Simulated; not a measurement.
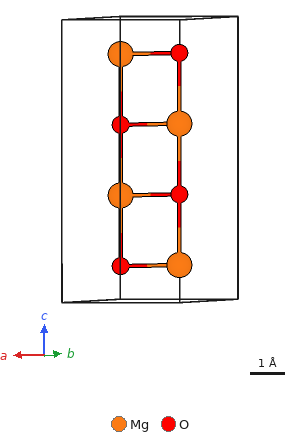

Normal modes of a crystal of MgO, space group P6₃/mmc (No. 194), at the zone centre of a doubled cell. The picture is a ball-and-stick view of the cell of the calculation, seen from a free direction.

The calculation used an electronic-structure code, DFT PBEsol, scalar-relativistic, plane waves, PAW.

Input file:
```yaml
crystal:
  lattice:
    - [3.4939534206, 0.0, 0.0]
    - [-1.7469767103, 3.0258524219, 0.0]
    - [0.0, 0.0, 8.3880827379]
  atoms:
    - { symbol: Mg, position: [0.6666666667, 0.3333333333, 0.375] }
    - { symbol: Mg, position: [0.6666666667, 0.3333333333, 0.875] }
    - { symbol: Mg, position: [0.3333333333, 0.6666666667, 0.125] }
    - { symbol: Mg, position: [0.3333333333, 0.6666666667, 0.625] }
    - { symbol: O, position: [0.6666666667, 0.3333333333, 0.125] }
    - { symbol: O, position: [0.6666666667, 0.3333333333, 0.625] }
    - { symbol: O, position: [0.3333333333, 0.6666666667, 0.375] }
    - { symbol: O, position: [0.3333333333, 0.6666666667, 0.875] }
basis:
  ecutwfc: 420
kpoints:
  mp_grid: { grid: [6, 6, 4] }
hamiltonian:
  xc: pbesol
scf:
  occupations: { method: gaussian, width: 0.05 }
output:
  eigenvalues: true
phonons:
  method: fd
  supercell: [1, 1, 1]
  amplitude: 0.02
  eigenvectors: true
  dielectric: false
```

Command:
```bash
dft run input.yaml --threads 2 --pin off --max-ram 5120MiB --backend cpu --events-out ev --progress --plain --runs-dir out
```

Frequencies are those without the non-analytic (LO–TO) term.

Give the spectrum at this point.

The calculation's cell holds 8 atoms, so there are 21 modes besides the translations, in 10 levels. No level is unstable.

```csv
level,degeneracy,frequency (cm⁻¹),origin
1,4,212,zone boundary
2,2,289,zone centre
3,2,326,zone boundary
4,1,373,zone centre
5,1,405,zone centre
6,2,491,zone centre
7,4,493,zone boundary
8,2,499,zone centre
9,1,532,zone centre
10,2,583,zone boundary
```

The displacement patterns (one member of each degenerate set), 6 of the levels:

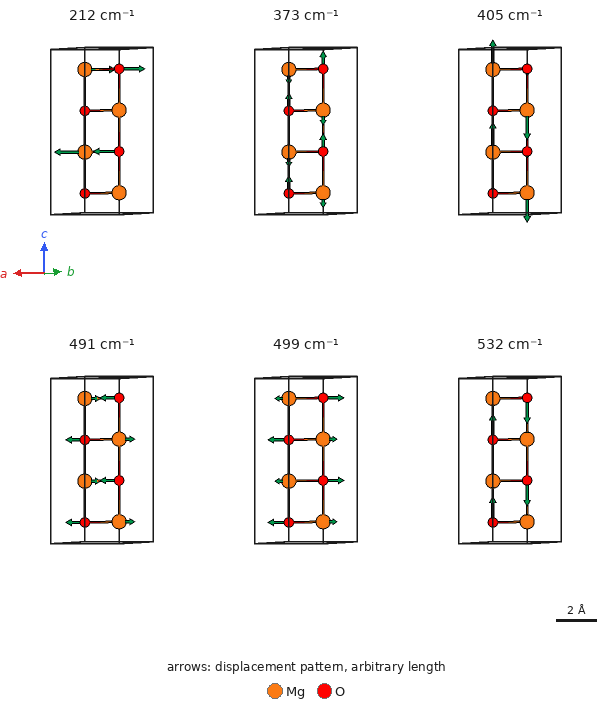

The PBEsol phonon run behind this took 22 s of wall time on 2 threads of Arm Neoverse V2, with a peak memory of 0.47 GiB. The host was shared, so the time is rough. The program was a development build.
